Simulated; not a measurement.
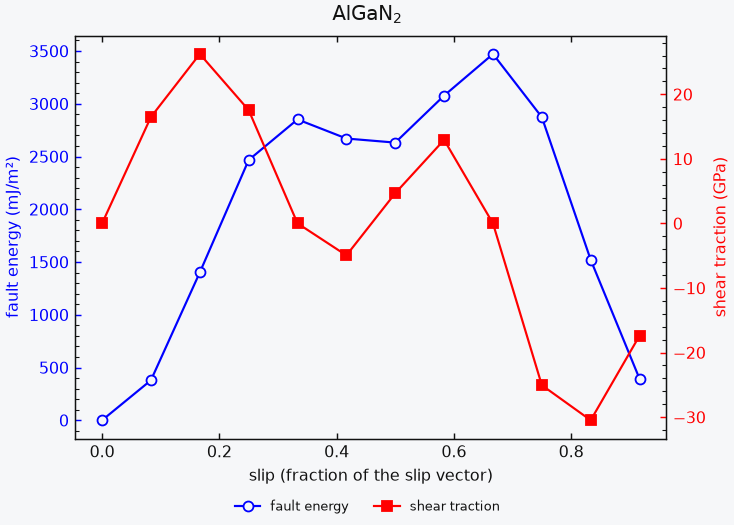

The picture above shows the fault energy and shear traction against slip for AlGaN₂, space group P3m1 (No. 156).

Cell as given: a = 3.143 Å, b = 3.143 Å, c = 10.186 Å, α = 90.00°, β = 90.00°, γ = 60.00°; 8 atoms.

Method: rigid slide of a crystal across a plane by tilting cell vector c, one fault a cell, unrelaxed, by plane-wave density functional theory with PAW datasets, free energies less that of the undisturbed cell; scalar-relativistic. Level: r2SCAN, no spin polarisation.

- wave cutoff: 500 eV
- k mesh: 8×8×3
- occupations: Gaussian
- smearing width: 0.05 eV
- k shift: (0, 0, 0) (mesh steps)
- start: relaxed
- height of the cut: 0 (fraction of cell vector c)
- slip vector: (1, 1) (multiples of cell vectors a and b)

The numbers behind the figure:

| slip (fraction of the slip vector) | fault energy (mJ/m²) | shear traction (GPa) |
| --- | --- | --- |
| 0.0000 | 0.0 | 0.00 |
| 0.0833 | 379.0 | 16.48 |
| 0.1667 | 1401.5 | 26.24 |
| 0.2500 | 2466.7 | 17.55 |
| 0.3333 | 2851.6 | 0.01 |
| 0.4167 | 2670.5 | −4.95 |
| 0.5000 | 2631.8 | 4.68 |
| 0.5833 | 3077.3 | 12.94 |
| 0.6667 | 3471.6 | −0.01 |
| 0.7500 | 2873.0 | −25.06 |
| 0.8333 | 1521.0 | −30.49 |
| 0.9167 | 392.0 | −17.38 |

Caveats: odd k mesh can miss points on the zone edge.

Time and hardware: 12 of the runs behind this (r2SCAN single point; inputs of 8 atoms) needed 6 to 19 s of wall time each (median 14 s), on 2 threads of AMD EPYC 7R43 (Zen 3). Launch command: `dft run input.yaml --threads 2 --pin off --max-ram 5120MiB --backend cpu --events-out ev --progress --plain --runs-dir out`. The hosts were shared with other jobs. The program was a development build.
